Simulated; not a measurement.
**A series of single points on Ir**

System: Ir (Fm-3m, 2 atoms in the cell).
Method: DFT PBE, scalar-relativistic, plane waves, PAW, no spin polarisation.

The 6 runs differ only in the geometry, by an even scaling of the cell at fixed fractional positions. The structure derives from a Materials Project entry.

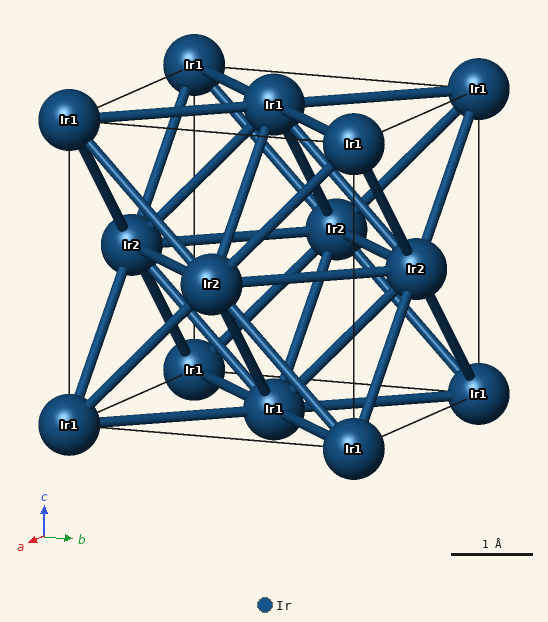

Figure 1. The structure of run 4 (ball-and-stick view of the cell 2 times as large as that of the calculation, set on its symmetry axes, seen slightly off an axis; atoms are numbered from 1 in the order of the input).

## Input of run 4
```yaml
crystal:
  lattice:
    - [1.93532631, 1.93532631, 0.0]
    - [-1.93532631, 1.93532631, 0.0]
    - [0.0, 0.0, 3.87065262]
  atoms:
    - { symbol: Ir, position: [0.0, 0.0, 0.0] }
    - { symbol: Ir, position: [0.5, 0.5, 0.5] }
basis:
  ecutwfc: 420
kpoints:
  mp_grid: { grid: [18, 18, 14] }
hamiltonian:
  xc: pbe
scf:
  occupations: { method: gaussian, width: 0.1 }
output:
  forces: true
  stress: true
  eigenvalues: true
```

Command:
```bash
dft run input.yaml --threads 1 --pin off --max-ram 2560MiB --backend cpu --events-out ev --progress --plain --runs-dir out
```

Lattice vectors (Å) and fractional positions of run 4:
```
   1.935326    1.935326    0.000000
  -1.935326    1.935326    0.000000
   0.000000    0.000000    3.870653
Ir  0.000000  0.000000  0.000000
Ir  0.500000  0.500000  0.500000
```

Run 5 differs from it as follows:
```diff
-    - [1.93532631, 1.93532631, 0.0]
-    - [-1.93532631, 1.93532631, 0.0]
-    - [0.0, 0.0, 3.87065262]
+    - [1.9546795731, 1.9546795731, 0.0]
+    - [-1.9546795731, 1.9546795731, 0.0]
+    - [0.0, 0.0, 3.9093591462]
```

## Results, with one run withheld

```csv
run,volume per atom (Å³),"free energy per atom, from the lowest run given (meV)",pressure (GPa)
1,13.231,144.31,40.05
2,13.645,61.49,24.58
3,14.067,14.73,11.31
4,14.497,0.00,−0.02
5,14.937,?,?
6,15.385,52.33,−17.77
```

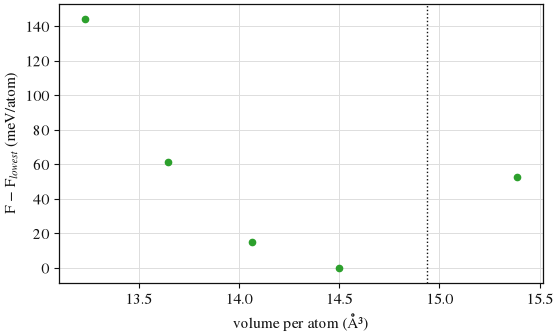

Figure 2. Free energy per atom of the runs given; the dotted line marks run 5.

What should run 5 give?

A cubic polynomial in V^(−2/3) (the Birch–Murnaghan form), fitted to the 5 runs given, misses them by at most 0.02 meV per atom. With x = V^(−2/3) − 0.17107 Å⁻², it reads F = 10.465 + 7305 x + 1.2844e+06 x² + 3.7535e+06 x³ (meV per atom). At run 5 it gives 13.60 meV per atom, and the run itself gives 13.65. The slope of the fit gives a pressure −dF/dV of −9.64 GPa there, and the run prints −9.64 GPa. The fit has its minimum at 14.498 Å³ per atom, where V d²F/dV² gives 348 GPa: the bulk modulus at this level, since symmetry fixes the shape and the positions.

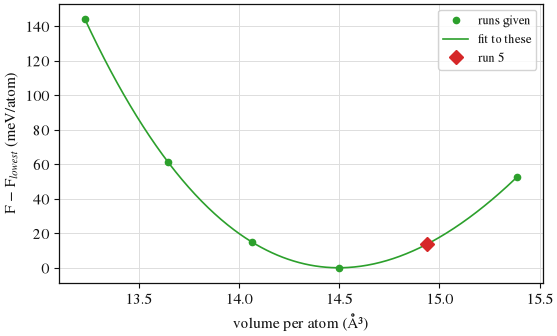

Figure 3. The fit and the withheld run.

## Output, shortened to warnings, some set-up lines, iterations and results (run 5)
```
Basis set: ecut = 420 eV, 585 PW (Γ), exchange–correlation on 40×40×54 points (8 copies of the dense FFT grid, shifted against one another)
Symmetry: 32 space group operations
k-points: 440 of 4536
Initial density: superposition of atomic densities (neutral atoms: chi_scale 0, normalization atom), corrected by the library's trained network
[...]
SCF iter   1: F=—  HF=-23870.594552 eV  |F-HF|=—  |Δ(HF+E_count)|=         —  Δρ=4.06e-3  dr2=7.43e-4  ethr=1.77e-3  ⟨swp⟩=4.3  Hψ=34873  notcnv=0
SCF iter   2: F=—  HF=-23870.597084 eV  |F-HF|=—  |Δ(HF+E_count)|=   2.53e-3  Δρ=2.29e-3  dr2=2.48e-4  ethr=2.19e-6  ⟨swp⟩=3.1  Hψ=21336  notcnv=0
SCF iter   3: F=—  HF=-23870.597804 eV  |F-HF|=—  |Δ(HF+E_count)|=   7.19e-4  Δρ=1.48e-4  dr2=2.39e-6  ethr=7.28e-7  ⟨swp⟩=2.0  Hψ=13094  notcnv=0
SCF iter   4: F=—  HF=-23870.597798 eV  |F-HF|=—  |Δ(HF+E_count)|=   5.96e-6  Δρ=5.41e-5  dr2=4.44e-7  ethr=7.02e-9  ⟨swp⟩=2.2  Hψ=11655  notcnv=0
SCF iter   5: F=-23870.597798 eV  HF=-23870.597798 eV  |F-HF|=1.51e-9  |Δ(HF+E_count)|=   2.59e-7  Δρ=9.58e-6  dr2=2.16e-8  ethr=1.30e-9  ⟨swp⟩=2.1  Hψ=10711  notcnv=0
SCF iter   6: F=-23870.597798 eV  HF=-23870.597798 eV  |F-HF|=2.07e-10  |Δ(HF+E_count)|=  4.80e-10  Δρ=1.96e-6  dr2=7.57e-10  ethr=6.35e-11  ⟨swp⟩=2.8  Hψ=30224  notcnv=0
SCF 1 converged in 6 iterations: F = -23870.597798 eV  dr2 = 7.57e-10
SCF converged after 6 iterations
Free energy (F): -23870.597798 eV
Harris-Foulkes:  -23870.597798 eV  (|F-HF|=2.07e-10)
Internal energy: -23870.588013 eV  (E = F + TS)
E sigma→0 (E₀):  -23870.592905 eV
Entropy (-TS):   -0.009785 eV (-4.893 meV/atom)
Fermi energy:    24.111971 eV
--- Per-component energies (eV) ---
  E_band       = -214.958400
  E_kinetic    = 1242.317980
  E_local      = -2251.843464  (includes V_loc(G=0)·N_el)
  E_nonlocal   = 144.908616
  E_hartree    = 855.691469
  E_xc         = -534.674618
  E_vxc        = -598.488530  (∫ρ·V_xc dr)
  E_paw        = -18446.420339  (= ΣΔE_a)
  E_vpaw       = -463.235117  (= ΣTr[D̂ρ^β])
  E_aug_tail   = 0.000115  (compensation charges beyond the density's cutoff)
  E_ewald      = -4880.567772
  E_smearing   = -0.009785  (= −TS)
  E_closure    = -0.000000  (closes the sum)
  Σ components = -23870.597798   (vs F -23870.597798, Δ=0.00e0)
--- Forces (eV/Å), atoms counted from 1 ---
  atom   1  Ir     0.00000000    -0.00000000     0.00000000
  atom   2  Ir     0.00000000    -0.00000000     0.00000000
  max |Σ_I F_I| component: 2.60e-29 eV/Å
--- Stress (GPa, compression-positive) ---
       -9.671150       0.000000       0.000000
       -0.000000      -9.671150       0.000000
        0.000000       0.000000      -9.577946
  P = ⅓ Tr σ = -9.6401 GPa (-96.401 kbar)
```

Notes: Spin–orbit coupling is left out, which matters for Ir.

Timing: 6 timed runs behind this (PBE single point; inputs of 2 atoms) took 7.8 to 10 s of wall time each (median 9.8 s), on one thread of AMD EPYC 7R43 (Zen 3) or Arm Neoverse V2. The hosts were shared, so the times are rough. The program was a development build.
